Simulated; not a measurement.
System: rocksalt NaI, space group Fm-3m, 2 atoms in the primitive cell, in a cell relaxed beforehand; cubic a = 6.401 Å. Here the cell is stretched along z by ±0.5 %, with x and y held, and the atoms are carried along without relaxing. Computed with an electronic-structure code: PBEsol, built-in PAW set, no spin polarisation, no spin-orbit coupling, 8×8×8 k mesh, 420 eV cutoff.

Unstrained, the conduction levels that are followed lie 3.60 eV (Γ) and 4.47 eV (X) above the valence top at Γ.

Question: How will the band edges respond?

Answer: For each 1 % of strain: −27 meV at Γ, +3 meV at X [001] and −10 meV at X [100]/[010]. For the X levels E[001] − E[100] = Ξu (εzz − εxx), and the splitting is +13 meV for 1 %, so Ξu = 1.3 eV. The threefold valence top splits at 12 meV for each 1 % of strain; under tension the single level lies above the pair. With E(single) − E(pair) = 3b (εzz − εxx), b = +0.41 eV.

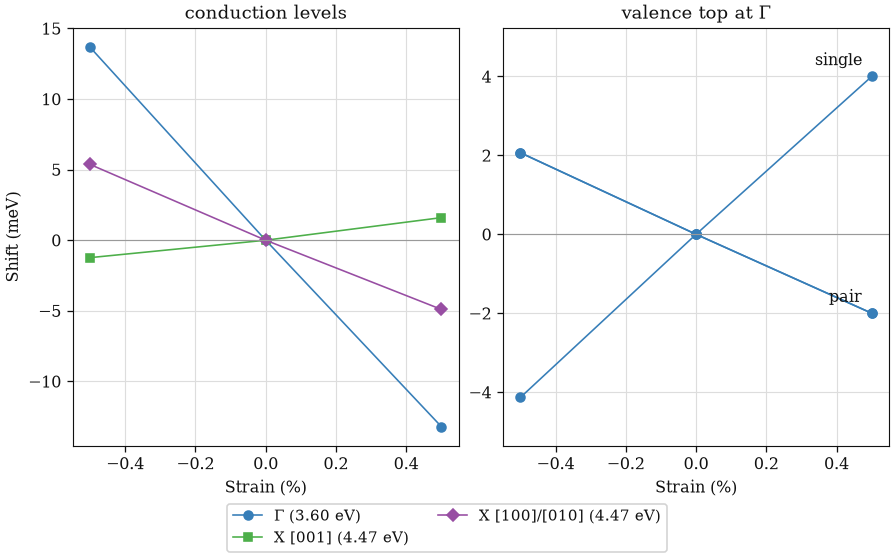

Shifts of the lowest conduction level at the points named, against the centre of the valence top at Γ (unstrained energies in the legend), and the splitting of that top about its centre. Directions are on the cubic axes.

Spin-orbit coupling is left out, which matters for I. The PAW data sets were made with another functional. LDA, GGA and most meta-GGA functionals understate gaps. Spin-orbit coupling, left out here, splits this threefold top even without strain.

Cost: 3 timed runs behind this (inputs of 2 atoms) needed 3.2 to 5.3 s of wall time each, on one thread of Arm Neoverse V1. Launch command: `dft run input.yaml --threads 1 --pin off --max-ram 3072MiB --backend cpu --events-out ev --progress --plain --runs-dir out`. The hosts were shared, so the times are rough. The program was a development build.
